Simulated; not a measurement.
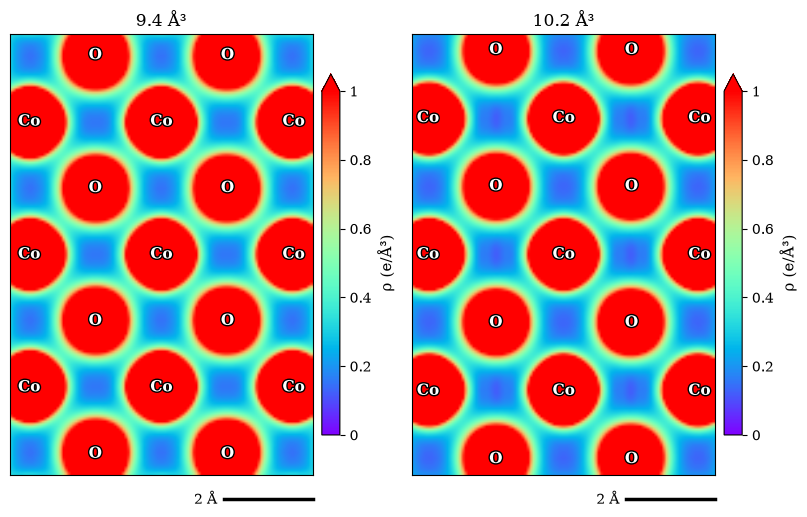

CoO. The valence electron density of cells scaled evenly to different volumes (given per atom above each panel), on the (101) plane of each (indices in the axes of the cell below), at one length scale and on one colour scale.

A structure from a database of computed crystals, not necessarily the ambient phase; spin-polarised.

These are results of Kohn-Sham DFT of a periodic cell, PBE, built-in PAW, not measurements.

In a PAW calculation such maps are meaningful between the atoms, not at the nuclei.

The largest cell:

```
Co O
1.0
     1.53500    0.88623    2.48778
    -1.53500    0.88623    2.48778
     0.00000   -1.77246    2.48778
Co O
1 1
Cartesian
  0.0000 0.0000 0.0000
  0.0000 0.0000 3.7317
```

| volume (Å³/atom) | Co–O contact in the plane (Å) | ρ at its midpoint (e/Å³) | pressure (GPa) | largest moment (μB) | 
| --- | --- | --- | --- | --- |
| 9.39 | 2.109 | 0.434 | 3.5 | 2.44 | 
| 9.96 | 2.152 | ? | ? | ? | 
| 10.15 | 2.165 | 0.384 | −9.1 | 2.54 | 

> Estimate the missing row, and compare with the calculation.

Over the known rows ln ρ falls by 2.19 per Å of Co–O distance (the line through the two), which gives 0.395 e/Å³ at 2.152 Å; the calculation gives 0.395 e/Å³. For the pressure, a straight line in volume between the neighbouring rows gives −6.0 GPa; the calculation gives −6.3, lower because pressure rises ever faster on compression. For the largest moment, a straight line in volume between the neighbouring rows gives 2.52 μB; the calculation gives 2.53.

Run times: 3 timed runs behind this (PBE single point; inputs of 2 atoms) needed 6 to 6.2 s of wall time each, on 2 threads of AMD EPYC 7R43 (Zen 3). Launch command: `dft run input.yaml --threads 2 --pin off --max-ram 5632MiB --backend cpu --events-out ev --progress --plain --runs-dir out`. The hosts were shared, so the times are rough. The program was a development build.
